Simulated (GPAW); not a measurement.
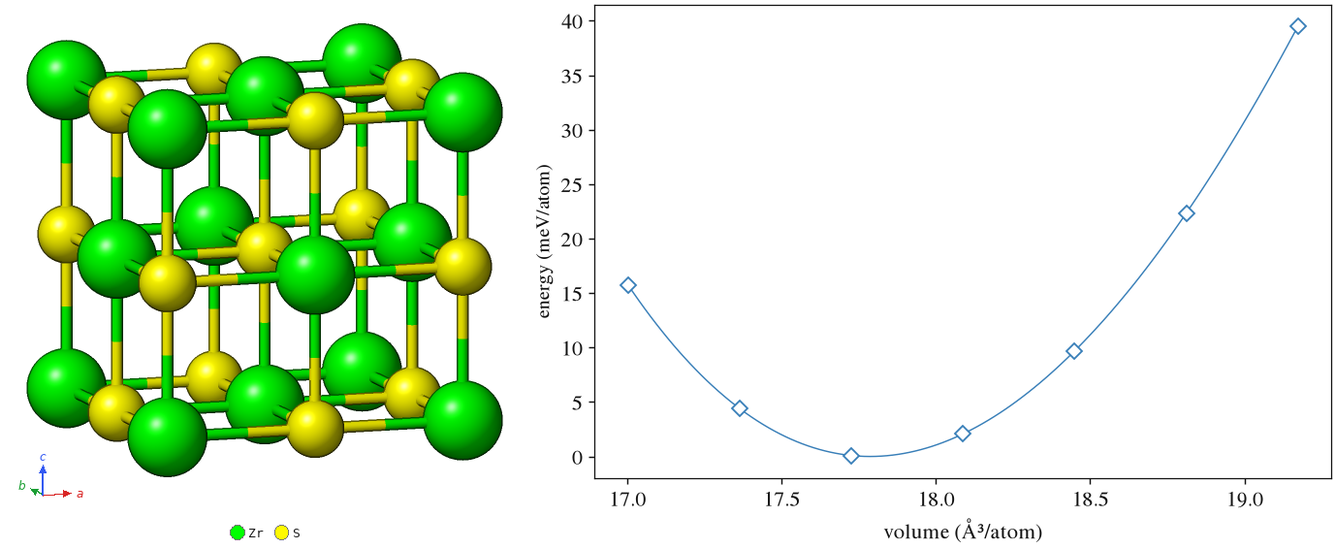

Plotted: energy against volume for ZrS, space group Fm-3m (No. 225). The conventional cell is drawn beside the plot.

Starting cell:
```cif
data_structure
_symmetry_space_group_name_H-M 'P 1'
_symmetry_Int_Tables_number 1
_cell_length_a 3.7123
_cell_length_b 3.7123
_cell_length_c 3.7123
_cell_angle_alpha 60.000
_cell_angle_beta 60.000
_cell_angle_gamma 60.000
_cell_volume 36.18
loop_
_atom_site_label
_atom_site_type_symbol
_atom_site_fract_x
_atom_site_fract_y
_atom_site_fract_z
_atom_site_occupancy
Zr1 Zr 0.00000 0.00000 0.00000 1
S1 S 0.50000 0.50000 0.50000 1
```

Method: PAW DFT in plane waves, on a grid or in atomic orbitals, no spin polarisation; energies at scaled volumes of the given cell, shape and fractions fixed, counted from the fit's minimum, third-order Birch-Murnaghan fit (GPAW 26.7.0). Level: PBE.

- k mesh: 9×9×9
- occupations: Fermi–Dirac
- smearing width: 0.05 eV
- potentials: GPAW PAW data sets (gpaw data 1.2.1)
- wave cutoff: 600 eV
- program settings: basis pw

This calculation gives: equilibrium volume 17.79 Å³/atom and bulk modulus 134 GPa.

Now Zr is replaced by Pb on all its sites, which gives PbS in the same structure. The second calculation uses k mesh 8×8×8. What happens?

The equilibrium volume rises from 17.79 to 27.03 Å³/atom (+52 %) and the bulk modulus falls from 134 to 53 GPa (−60 %).

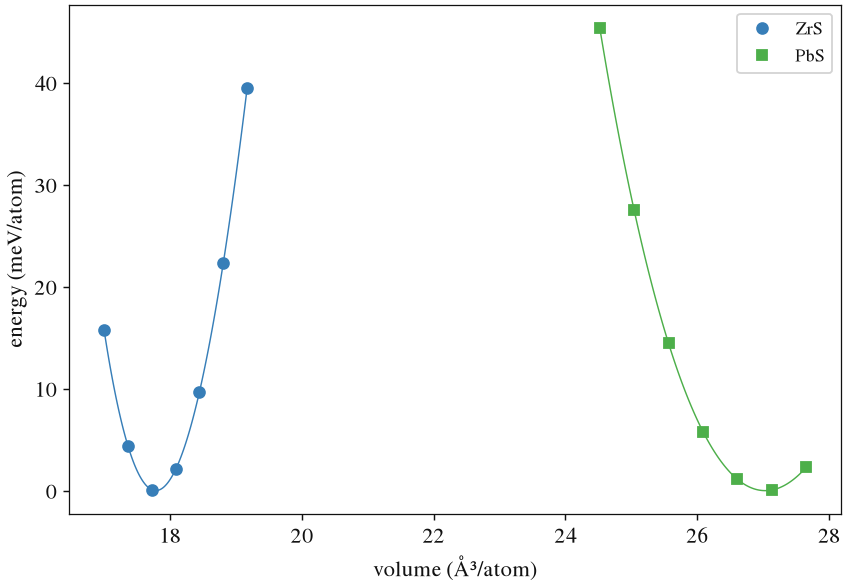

The two results together.

For PbS, limits of the calculation: spin-orbit coupling left out, heavy elements.

V0 and the bulk modulus come from third-order Birch–Murnaghan fits.

Timing: of two timed runs behind this (PBE equation of state; inputs of 2 atoms), the shorter needed 2.1 min of wall time and the longer 2.2 min, on one thread of Arm Neoverse V1. The hosts were shared, so the times are rough.
